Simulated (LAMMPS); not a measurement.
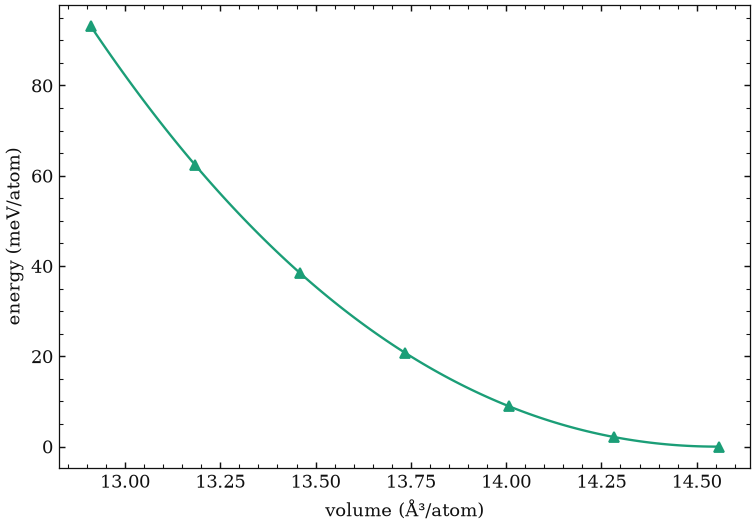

Plotted: energy against volume for AlV₃, space group Pm-3n (No. 223).

Starting cell:
```
CELL_PARAMETERS angstrom
4.78956 0.00000 0.00000
0.00000 4.78956 0.00000
0.00000 0.00000 4.78956
ATOMIC_POSITIONS crystal
V 0.50000 0.25000 0.00000
V 0.50000 0.75000 0.00000
V 0.00000 0.50000 0.75000
V 0.00000 0.50000 0.25000
V 0.75000 0.00000 0.50000
V 0.25000 0.00000 0.50000
Al 0.50000 0.50000 0.50000
Al 0.00000 0.00000 0.00000
```

Method: interatomic potential or force field; energies at scaled volumes of the given cell, shape and fractions fixed unless a setting frees them, counted from the fit's minimum, third-order Birch-Murnaghan fit (LAMMPS 22 Jul 2025 update 4).

- method: MEAM
- potentials: library.meam

This calculation gives: equilibrium volume 14.55 Å³/atom and bulk modulus 131 GPa.

Now Al is replaced by Si on all its sites, which gives V₃Si in the same structure. How do these quantities change?

The equilibrium volume falls from 14.55 to 12.86 Å³/atom (−12 %) and the bulk modulus rises from 131 to 161 GPa (+23 %).

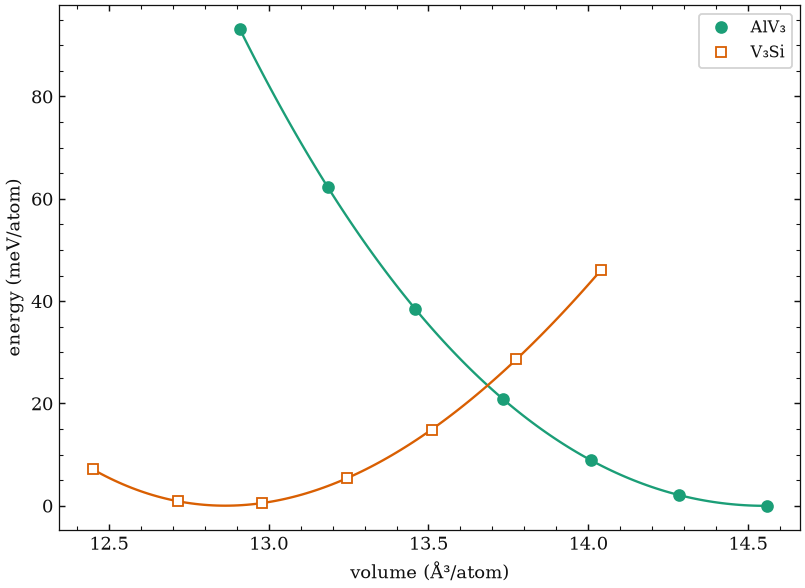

The two results together.

For AlV₃, limits of the calculation: cross terms by mixing rule; the fit and the printed pressures may not fully agree, or the minimum may lie near the end of the range.

For V₃Si, limits of the calculation: cross terms by mixing rule.

V0 and the bulk modulus come from third-order Birch–Murnaghan fits.

Of two timed runs behind this, the shorter took 0.09 s of wall time and the longer 0.12 s, on one thread of Arm Neoverse N1 or Arm Neoverse V1. Launch command: `lmp -in in.lammps -log none -nocite`. The hosts were shared with other jobs.
